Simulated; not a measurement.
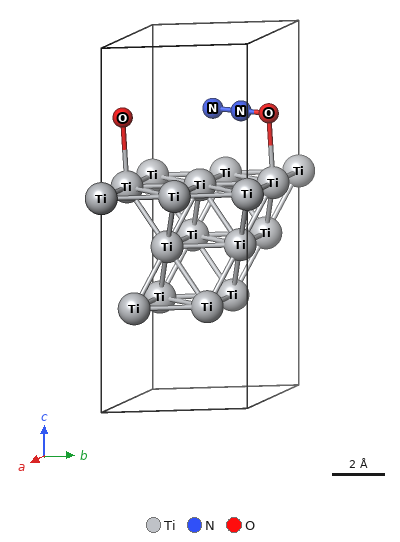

The structure as given in the input (ball-and-stick view of the cell of the calculation, with the vacuum cut short, seen slightly off an axis). An atom can appear more than once, as a periodic image.

**Ti12N2O: geometry relaxation (part 1 of 3)**

The run: geometry relaxation of Ti12N2O (slab, 15 atoms in the cell). Method and program: DFT PBE+D3(BJ), scalar-relativistic, plane waves, PAW, no spin polarisation.

The structure derives from an entry of the Crystallography Open Database. The input holds or restrains some coordinates. It belongs to a series of runs on one base structure; here: 1 N2O a cell, flat, over a bridge Ti-Ti site.

### The program's output
```
Engine: dft, x86_64-unknown-linux-gnu
Pseudopotentials: kind: paw
Pseudopotential: Ti, paw, valence charge 12, recommended cutoff 420 eV (normal), Ti.paw
Pseudopotential: N, paw, valence charge 5, recommended cutoff 420 eV (normal), N.paw
Pseudopotential: O, paw, valence charge 6, recommended cutoff 420 eV (normal), O.paw
Functional definition: PBE
  parameter kappa = 0.804
  parameter beta = 0.06672455060314922
  exchange = pbe_x(kappa = kappa, mu = beta*pi^2/3)
  correlation = pbe_c(beta = beta)
Crystal: 15 atoms, lattice volume = 639.958 Å³
Basis set: ecut = 420 eV, 12639 PW (Γ), exchange–correlation on 80×80×320 points (8 copies of the dense FFT grid, shifted against one another)
Bands: 96, of which v1, the nominal top of the filled ones, is band 80 counted from 1 (79 counted from 0)
Symmetry: 1 space group operations
Space group: P1 (ITA 1), of the structure as read, at distance tolerance 8.6e-5 Å
k-points: 10 of 16 (time reversal used)
Non-local potential: Ti, projectors of the file, l = 0: 3, l = 1: 2, l = 2: 3, l = 3: 1
Non-local potential: N, projectors of the file, l = 0: 2, l = 1: 2, l = 2: 1
Non-local potential: O, projectors of the file, l = 0: 2, l = 1: 2, l = 2: 1
PAW form: soft (Blöchl's): semilocal exchange-correlation on the pseudo side does not see the compensation charge
PAW one-centre angular grid: Ti, 590 points (default); XC on 64 Gauss nodes
PAW one-centre angular grid: N, 110 points (default); XC on 64 Gauss nodes
PAW one-centre angular grid: O, 110 points (default); XC on 64 Gauss nodes
Initial density: superposition of atomic densities (neutral atoms: chi_scale 0, normalization atom), corrected by the library's trained network
Initial wavefunctions: pseudopotential atomic-orbital guess
Functional: x = pbe(κ = 0.804, μ = 0.2195149727645171), c = pbe(β = 0.06672455060314922)
SCF iter   1: F=—  HF=-31326.245194 eV  |F-HF|=—  |Δ(HF+E_count)|=         —  Δρ=7.11e-3  dr2=1.25e0  ethr=1.77e-3  p=0.081 e·Å  D=2.28e-2 V/Å  ΔV_dip=-0.52 eV  dr2_dipole=1.74e-1  V_vac-E_F(+/−)=3.78/4.30 eV  ⟨swp⟩=9.8  Hψ=4469  notcnv=0
efield: sawtooth ramp at fractional position 0.9929 (placed from the atoms, in the widest stretch of the axis that holds none; the zero of the levels goes with the place), width 0.0400; the density the first Hamiltonian is built on has a dipole p = 0.081 e·Å; the dipole correction subtracts the counter field D = 2.28e-2 V/Å, which shifts the + side's vacuum level by -0.52 eV against the − side's; the planar-averaged density in the ramp window peaks in size at 1.1e-4 e/Å³
preconditioner: auto → LDOS  [metal: Δε(μ)=0.015 eV  Ē_g=3.397 eV  σ=0.100 eV  W_gap=0.08  n_scr=92 (ndim 8)  ℏωp=11.4 eV  f_vac=0.563  D(μ)=22.50/eV (n_scr^D=162)  β→1.0]
SCF iter   2: F=—  HF=-31326.188765 eV  |F-HF|=—  |Δ(HF+E_count)|=   5.64e-2  Δρ=3.68e-3  dr2=1.32e-1  ethr=7.83e-4  p=0.080 e·Å  D=2.27e-2 V/Å  ΔV_dip=-0.52 eV  dr2_dipole=9.37e-3  V_vac-E_F(+/−)=4.07/4.59 eV  ⟨swp⟩=2.2  Hψ=1534  notcnv=0  defer=40
SCF iter   3: F=—  HF=-31326.183640 eV  |F-HF|=—  |Δ(HF+E_count)|=   5.12e-3  Δρ=1.63e-3  dr2=4.06e-2  ethr=8.26e-5  p=0.098 e·Å  D=2.77e-2 V/Å  ΔV_dip=-0.63 eV  dr2_dipole=1.16e-3  V_vac-E_F(+/−)=3.96/4.59 eV  ⟨swp⟩=2.0  Hψ=1344  notcnv=0  defer=40
SCF iter   4: F=—  HF=-31326.182764 eV  |F-HF|=—  |Δ(HF+E_count)|=   8.77e-4  Δρ=7.25e-4  dr2=9.61e-3  ethr=2.54e-5  p=0.106 e·Å  D=2.99e-2 V/Å  ΔV_dip=-0.68 eV  dr2_dipole=4.75e-4  V_vac-E_F(+/−)=3.94/4.62 eV  ⟨swp⟩=2.6  Hψ=1278  notcnv=0  defer=40
SCF iter   5: F=—  HF=-31326.182382 eV  |F-HF|=—  |Δ(HF+E_count)|=   3.82e-4  Δρ=2.35e-4  dr2=1.09e-3  ethr=6.01e-6  p=0.110 e·Å  D=3.10e-2 V/Å  ΔV_dip=-0.70 eV  dr2_dipole=5.34e-5  V_vac-E_F(+/−)=3.94/4.64 eV  ⟨swp⟩=2.7  Hψ=1306  notcnv=0  defer=33
SCF iter   6: F=—  HF=-31326.182611 eV  |F-HF|=—  |Δ(HF+E_count)|=   2.29e-4  Δρ=7.45e-5  dr2=4.95e-5  ethr=6.81e-7  p=0.112 e·Å  D=3.18e-2 V/Å  ΔV_dip=-0.72 eV  dr2_dipole=2.59e-6  V_vac-E_F(+/−)=3.93/4.65 eV  ⟨swp⟩=2.6  Hψ=1283  notcnv=0  defer=33
SCF iter   7: F=-31326.182643 eV  HF=-31326.182644 eV  |F-HF|=1.03e-6  |Δ(HF+E_count)|=   3.30e-5  Δρ=3.48e-5  dr2=1.27e-5  ethr=2.50e-8  p=0.113 e·Å  D=3.19e-2 V/Å  ΔV_dip=-0.72 eV  dr2_dipole=1.18e-6  V_vac-E_F(+/−)=3.92/4.65 eV  ⟨swp⟩=31.4  Hψ=11230  notcnv=0
SCF 1 converged in 7 iterations: F = -31326.182643 eV  dr2 = 1.27e-5
  greatest PAW one-centre occupation: 0.999 electrons in one spin orbital (limit 2), on the Ti atom at site 6 (counted from 0), in its partial waves of l = 0
relax step   1: F+E_penalty+E_count = -31326.18264253 eV  Δ(F+E_penalty+E_count) = +0.000e0 eV  max|allowed force component| = 5.993e0 eV/Å  Δτ_max = 0.0000 Å  (7 SCF iters, dr2 threshold 4.00e-5 eV, accepted)
Initial density: handed on by an earlier stage of this run
Initial wavefunctions: those handed on with the density
iter 1 solved again at ethr=4.19e-4 eV; its pass at ethr=3.10e-3 eV (dr2=6.71e-1 eV) is discarded
SCF iter   1: F=—  HF=-31326.644407 eV  |F-HF|=—  |Δ(HF+E_count)|=         —  Δρ=1.63e-2  dr2=6.63e-1  ethr=4.19e-4  p=0.113 e·Å  D=3.19e-2 V/Å  ΔV_dip=-0.72 eV  dr2_dipole=2.50e-2  V_vac-E_F(+/−)=3.93/4.65 eV  ⟨swp⟩=1.5  Hψ=3455  notcnv=0  defer=15
efield: sawtooth ramp at fractional position 0.9929 (handed on by an earlier solve), width 0.0400; the density the first Hamiltonian is built on has a dipole p = 0.113 e·Å; the dipole correction subtracts the counter field D = 3.19e-2 V/Å, which shifts the + side's vacuum level by -0.72 eV against the − side's; the planar-averaged density in the ramp window peaks in size at 3.3e-6 e/Å³
preconditioner: auto → LDOS  [metal: Δε(μ)=0.034 eV  Ē_g=3.529 eV  σ=0.100 eV  W_gap=0.19  n_scr=92 (ndim 8)  ℏωp=11.4 eV  f_vac=0.561  D(μ)=22.57/eV (n_scr^D=162)  β→1.0]
SCF iter   2: F=—  HF=-31326.596092 eV  |F-HF|=—  |Δ(HF+E_count)|=   4.83e-2  Δρ=7.91e-3  dr2=3.73e-1  ethr=4.14e-4  p=0.127 e·Å  D=3.58e-2 V/Å  ΔV_dip=-0.81 eV  dr2_dipole=7.35e-4  V_vac-E_F(+/−)=3.83/4.64 eV  ⟨swp⟩=3.0  Hψ=1404  notcnv=0  defer=15
SCF iter   3: F=—  HF=-31326.541131 eV  |F-HF|=—  |Δ(HF+E_count)|=   5.50e-2  Δρ=2.96e-3  dr2=6.10e-2  ethr=2.33e-4  p=0.126 e·Å  D=3.56e-2 V/Å  ΔV_dip=-0.81 eV  dr2_dipole=2.24e-4  V_vac-E_F(+/−)=3.84/4.64 eV  ⟨swp⟩=2.0  Hψ=1548  notcnv=0  defer=22
SCF iter   4: F=—  HF=-31326.531242 eV  |F-HF|=—  |Δ(HF+E_count)|=   9.89e-3  Δρ=6.88e-4  dr2=2.94e-3  ethr=3.81e-5  p=0.126 e·Å  D=3.55e-2 V/Å  ΔV_dip=-0.80 eV  dr2_dipole=6.97e-8  V_vac-E_F(+/−)=3.84/4.64 eV  ⟨swp⟩=2.0  Hψ=1240  notcnv=0  defer=22
SCF iter   5: F=—  HF=-31326.530655 eV  |F-HF|=—  |Δ(HF+E_count)|=   5.87e-4  Δρ=1.74e-4  dr2=2.70e-4  ethr=1.84e-6  p=0.126 e·Å  D=3.55e-2 V/Å  ΔV_dip=-0.81 eV  dr2_dipole=4.46e-6  V_vac-E_F(+/−)=3.84/4.64 eV  ⟨swp⟩=2.2  Hψ=1323  notcnv=0  defer=22
SCF iter   6: F=—  HF=-31326.530857 eV  |F-HF|=—  |Δ(HF+E_count)|=   2.02e-4  Δρ=7.46e-5  dr2=7.17e-5  ethr=1.68e-7  p=0.126 e·Å  D=3.58e-2 V/Å  ΔV_dip=-0.81 eV  dr2_dipole=3.10e-6  V_vac-E_F(+/−)=3.83/4.64 eV  ⟨swp⟩=2.9  Hψ=1299  notcnv=0  defer=22
SCF iter   7: F=-31326.530887 eV  HF=-31326.530898 eV  |F-HF|=1.15e-5  |Δ(HF+E_count)|=   4.06e-5  Δρ=2.71e-5  dr2=1.62e-5  ethr=4.48e-8  p=0.127 e·Å  D=3.58e-2 V/Å  ΔV_dip=-0.81 eV  dr2_dipole=2.72e-6  V_vac-E_F(+/−)=3.83/4.64 eV  ⟨swp⟩=29.6  Hψ=10894  notcnv=0
SCF 2 converged in 7 iterations: F = -31326.530887 eV  dr2 = 1.62e-5
relax step   2: F+E_penalty+E_count = -31326.53088665 eV  Δ(F+E_penalty+E_count) = -3.482e-1 eV  max|allowed force component| = 2.501e0 eV/Å  Δτ_max = 0.1942 Å  (7 SCF iters, dr2 threshold 1.00e-4 eV, accepted)
[... from here on the SCF iterations and repeated set-up lines of each step are left out, up to the last step ...]
SCF 3 converged in 7 iterations: F = -31326.624920 eV  dr2 = 1.79e-5
relax step   3: F+E_penalty+E_count = -31326.62492029 eV  Δ(F+E_penalty+E_count) = -9.403e-2 eV  max|allowed force component| = 2.149e0 eV/Å  Δτ_max = 0.1952 Å  (7 SCF iters, dr2 threshold 1.00e-4 eV, accepted)
SCF 4 converged in 6 iterations: F = -31326.681952 eV  dr2 = 6.50e-5
relax step   4: F+E_penalty+E_count = -31326.68195163 eV  Δ(F+E_penalty+E_count) = -5.703e-2 eV  max|allowed force component| = 3.640e-1 eV/Å  Δτ_max = 0.1941 Å  (6 SCF iters, dr2 threshold 1.00e-4 eV, accepted)
SCF 5 converged in 8 iterations: F = -31326.719640 eV  dr2 = 6.10e-7
relax step   5: F+E_penalty+E_count = -31326.71964036 eV  Δ(F+E_penalty+E_count) = -3.769e-2 eV  max|allowed force component| = 7.035e-1 eV/Å  Δτ_max = 0.1956 Å  (8 SCF iters, dr2 threshold 8.28e-6 eV, accepted)
SCF 6 converged in 7 iterations: F = -31326.762912 eV  dr2 = 2.20e-5
relax step   6: F+E_penalty+E_count = -31326.76291150 eV  Δ(F+E_penalty+E_count) = -4.327e-2 eV  max|allowed force component| = 1.677e0 eV/Å  Δτ_max = 0.1983 Å  (7 SCF iters, dr2 threshold 3.09e-5 eV, accepted)
SCF 7 converged in 7 iterations: F = -31326.797891 eV  dr2 = 1.24e-5
relax step   7: F+E_penalty+E_count = -31326.79789123 eV  Δ(F+E_penalty+E_count) = -3.498e-2 eV  max|allowed force component| = 2.491e0 eV/Å  Δτ_max = 0.1944 Å  (7 SCF iters, dr2 threshold 1.00e-4 eV, accepted)
SCF 8 converged in 7 iterations: F = -31326.836856 eV  dr2 = 9.59e-6
relax step   8: F+E_penalty+E_count = -31326.83685563 eV  Δ(F+E_penalty+E_count) = -3.896e-2 eV  max|allowed force component| = 6.431e-1 eV/Å  Δτ_max = 0.1925 Å  (7 SCF iters, dr2 threshold 1.00e-4 eV, accepted)
SCF 9 converged in 7 iterations: F = -31326.798943 eV  dr2 = 1.04e-5
relax step   9: F+E_penalty+E_count = -31326.79894345 eV  Δ(F+E_penalty+E_count) = +3.791e-2 eV  max|allowed force component| = 3.762e-1 eV/Å  Δτ_max = 0.1828 Å  (7 SCF iters, dr2 threshold 2.76e-5 eV, rejected (line search))
SCF 10 converged in 9 iterations: F = -31326.854365 eV  dr2 = 3.24e-8
relax step  10: F+E_penalty+E_count = -31326.85436526 eV  Δ(F+E_penalty+E_count) = -1.751e-2 eV  max|allowed force component| = 2.015e-1 eV/Å  Δτ_max = 0.0887 Å  (9 SCF iters, accepted)
SCF 11 converged in 7 iterations: F = -31326.857298 eV  dr2 = 1.45e-6
relax step  11: F+E_penalty+E_count = -31326.85729821 eV  Δ(F+E_penalty+E_count) = -2.933e-3 eV  max|allowed force component| = 1.656e-1 eV/Å  Δτ_max = 0.0524 Å  (7 SCF iters, dr2 threshold 2.71e-6 eV, accepted)
SCF 12 converged in 8 iterations: F = -31326.865400 eV  dr2 = 3.64e-7
relax step  12: F+E_penalty+E_count = -31326.86539994 eV  Δ(F+E_penalty+E_count) = -8.102e-3 eV  max|allowed force component| = 1.749e-1 eV/Å  Δτ_max = 0.1500 Å  (8 SCF iters, dr2 threshold 2.69e-6 eV, accepted)
SCF 13 converged in 7 iterations: F = -31326.865428 eV  dr2 = 5.86e-6
relax step  13: F+E_penalty+E_count = -31326.86542847 eV  Δ(F+E_penalty+E_count) = -2.853e-5 eV  max|allowed force component| = 6.959e-1 eV/Å  Δτ_max = 0.1795 Å  (7 SCF iters, dr2 threshold 2.06e-5 eV, accepted)
SCF 14 converged in 5 iterations: F = -31326.869250 eV  dr2 = 3.39e-5
relax step  14: F+E_penalty+E_count = -31326.86925039 eV  Δ(F+E_penalty+E_count) = -3.822e-3 eV  max|allowed force component| = 2.605e-1 eV/Å  Δτ_max = 0.0548 Å  (5 SCF iters, dr2 threshold 1.00e-4 eV, accepted)
SCF 15 converged in 7 iterations: F = -31326.868212 eV  dr2 = 7.63e-7
relax step  15: F+E_penalty+E_count = -31326.86821204 eV  Δ(F+E_penalty+E_count) = +1.038e-3 eV  max|allowed force component| = 1.474e-1 eV/Å  Δτ_max = 0.0608 Å  (7 SCF iters, dr2 threshold 9.51e-6 eV, rejected (line search))
SCF iter   1: F=—  HF=-31326.878135 eV  |F-HF|=—  |Δ(HF+E_count)|=         —  Δρ=3.53e-3  dr2=4.33e-2  ethr=2.70e-4  p=0.183 e·Å  D=5.18e-2 V/Å  ΔV_dip=-1.17 eV  dr2_dipole=4.82e-4  V_vac-E_F(+/−)=3.43/4.60 eV  ⟨swp⟩=2.8  Hψ=1702  notcnv=0  defer=47
efield: sawtooth ramp at fractional position 0.9929 (handed on by an earlier solve), width 0.0400; the density the first Hamiltonian is built on has a dipole p = 0.183 e·Å; the dipole correction subtracts the counter field D = 5.18e-2 V/Å, which shifts the + side's vacuum level by -1.17 eV against the − side's; the planar-averaged density in the ramp window peaks in size at 2.2e-6 e/Å³
preconditioner: auto → LDOS  [metal: Δε(μ)=0.026 eV  Ē_g=3.685 eV  σ=0.100 eV  W_gap=0.15  n_scr=92 (ndim 8)  ℏωp=11.4 eV  f_vac=0.554  D(μ)=22.83/eV (n_scr^D=162)  β→1.0]
SCF iter   2: F=—  HF=-31326.877032 eV  |F-HF|=—  |Δ(HF+E_count)|=   1.10e-3  Δρ=2.11e-3  dr2=3.00e-2  ethr=2.70e-5  p=0.189 e·Å  D=5.33e-2 V/Å  ΔV_dip=-1.21 eV  dr2_dipole=1.05e-5  V_vac-E_F(+/−)=3.39/4.60 eV  ⟨swp⟩=2.0  Hψ=1485  notcnv=0  defer=47
SCF iter   3: F=—  HF=-31326.872485 eV  |F-HF|=—  |Δ(HF+E_count)|=   4.55e-3  Δρ=8.99e-4  dr2=4.97e-3  ethr=1.88e-5  p=0.185 e·Å  D=5.22e-2 V/Å  ΔV_dip=-1.18 eV  dr2_dipole=3.21e-5  V_vac-E_F(+/−)=3.41/4.60 eV  ⟨swp⟩=2.0  Hψ=1247  notcnv=0  defer=47
SCF iter   4: F=—  HF=-31326.871604 eV  |F-HF|=—  |Δ(HF+E_count)|=   8.81e-4  Δρ=2.21e-4  dr2=3.47e-4  ethr=3.11e-6  p=0.183 e·Å  D=5.17e-2 V/Å  ΔV_dip=-1.17 eV  dr2_dipole=1.72e-8  V_vac-E_F(+/−)=3.43/4.60 eV  ⟨swp⟩=2.0  Hψ=1246  notcnv=0  defer=47
SCF iter   5: F=—  HF=-31326.871567 eV  |F-HF|=—  |Δ(HF+E_count)|=   3.71e-5  Δρ=5.41e-5  dr2=2.13e-5  ethr=2.17e-7  p=0.183 e·Å  D=5.18e-2 V/Å  ΔV_dip=-1.17 eV  dr2_dipole=9.30e-8  V_vac-E_F(+/−)=3.42/4.60 eV  ⟨swp⟩=2.5  Hψ=1264  notcnv=0  defer=47
SCF iter   6: F=—  HF=-31326.871430 eV  |F-HF|=—  |Δ(HF+E_count)|=   1.37e-4  Δρ=2.53e-5  dr2=7.36e-6  ethr=1.33e-8  p=0.183 e·Å  D=5.17e-2 V/Å  ΔV_dip=-1.17 eV  dr2_dipole=7.20e-7  V_vac-E_F(+/−)=3.43/4.60 eV  ⟨swp⟩=2.5  Hψ=1802  notcnv=0  defer=47
SCF iter   7: F=—  HF=-31326.871434 eV  |F-HF|=—  |Δ(HF+E_count)|=   3.97e-6  Δρ=8.76e-6  dr2=1.17e-6  ethr=4.60e-9  p=0.183 e·Å  D=5.17e-2 V/Å  ΔV_dip=-1.17 eV  dr2_dipole=2.01e-7  V_vac-E_F(+/−)=3.43/4.60 eV  ⟨swp⟩=2.0  Hψ=1206  notcnv=0  defer=47
SCF iter   8: F=—  HF=-31326.871435 eV  |F-HF|=—  |Δ(HF+E_count)|=   7.74e-7  Δρ=2.96e-6  dr2=1.06e-7  ethr=7.33e-10  p=0.183 e·Å  D=5.17e-2 V/Å  ΔV_dip=-1.17 eV  dr2_dipole=9.50e-9  V_vac-E_F(+/−)=3.43/4.60 eV  ⟨swp⟩=2.1  Hψ=1255  notcnv=0  defer=47
SCF iter   9: F=-31326.871435 eV  HF=-31326.871435 eV  |F-HF|=1.46e-8  |Δ(HF+E_count)|=   5.61e-8  Δρ=9.03e-7  dr2=4.92e-9  ethr=6.25e-11  p=0.183 e·Å  D=5.17e-2 V/Å  ΔV_dip=-1.17 eV  dr2_dipole=6.15e-11  V_vac-E_F(+/−)=3.43/4.60 eV  ⟨swp⟩=26.9  Hψ=7884  notcnv=0
SCF 16 converged in 9 iterations: F = -31326.871435 eV  dr2 = 4.92e-9
relax step  16: F+E_penalty+E_count = -31326.87143478 eV  Δ(F+E_penalty+E_count) = -2.184e-3 eV  max|allowed force component| = 7.857e-3 eV/Å  Δτ_max = 0.0237 Å  (9 SCF iters, accepted)
```

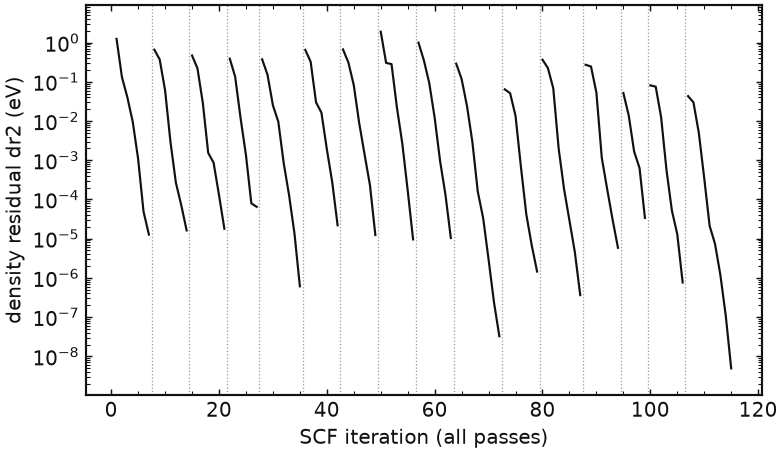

Convergence of the self-consistent field: density residual dr2 against the SCF iteration. The dotted lines part the SCF passes of the relaxation: geometry steps, rejected trials and re-solves on a re-selected basis. The 16 passes take 5 to 9 iterations each, 115 in all.

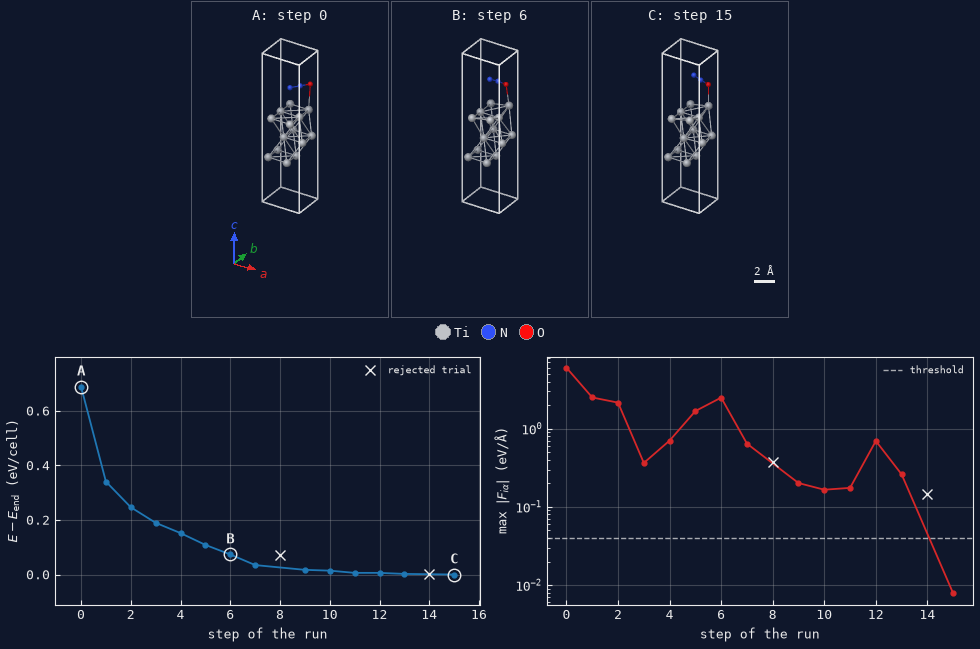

Frames of the restrained relaxation (ball-and-stick view of the cell of the calculation, with the vacuum cut short (origin shifted), seen slightly off an axis) above the curves, on which the letters mark them (the first geometry is step 0 here and step 1 in the log).

Cost: the PBE+D3(BJ) relaxation behind this (15 atoms in its input) took 3.6 min of wall time on 4 threads of Intel Xeon Platinum 8488C (Sapphire Rapids), with a peak memory of 1.8 GiB. Command: `dft run input.yaml --threads 4 --pin off --max-ram 10240MiB --backend cpu --events-out ev --progress --plain --runs-dir out`. The host was shared, so the time is rough. The program was a development build.
